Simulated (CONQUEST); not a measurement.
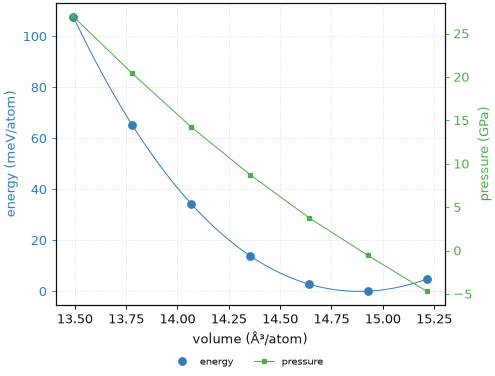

The picture above shows the energy and pressure against volume for MoP, space group P-6m2 (No. 187).

Cell as given: a = 3.191 Å, b = 3.223 Å, c = 5.582 Å, α = 90.00°, β = 90.00°, γ = 90.00°; 4 atoms.

Calculation (CONQUEST 1.3): DFT in numerical atomic orbitals with pseudopotentials, no spin polarisation; energies at scaled volumes of the given cell, shape and fractions fixed, counted from the fit's minimum, third-order Birch-Murnaghan fit. Level: PBE.

- k mesh: 8×8×5
- occupations: Fermi–Dirac
- smearing width: 0.05 eV
- potentials: PseudoDojo NC PBE
- program settings: basis SZP, grid points 32,32,60

Tabulate the plotted points.

```csv
volume (Å³/atom),energy (meV/atom),pressure (GPa)
13.49,108,26.96
13.78,65,20.42
14.07,34,14.24
14.35,14,8.75
14.64,3,3.78
14.93,0,-0.56
15.21,5,-4.70
```

Limits of the calculation: small atomic basis; shape and atomic fractions are frozen while scaling, which makes layered, chain and framework solids too stiff.

Time and hardware: the PBE equation of state behind this needed 10 min on one thread of Intel Xeon Platinum 8259CL (Skylake/Cascade Lake). The host was shared with other jobs, which can slow a run.
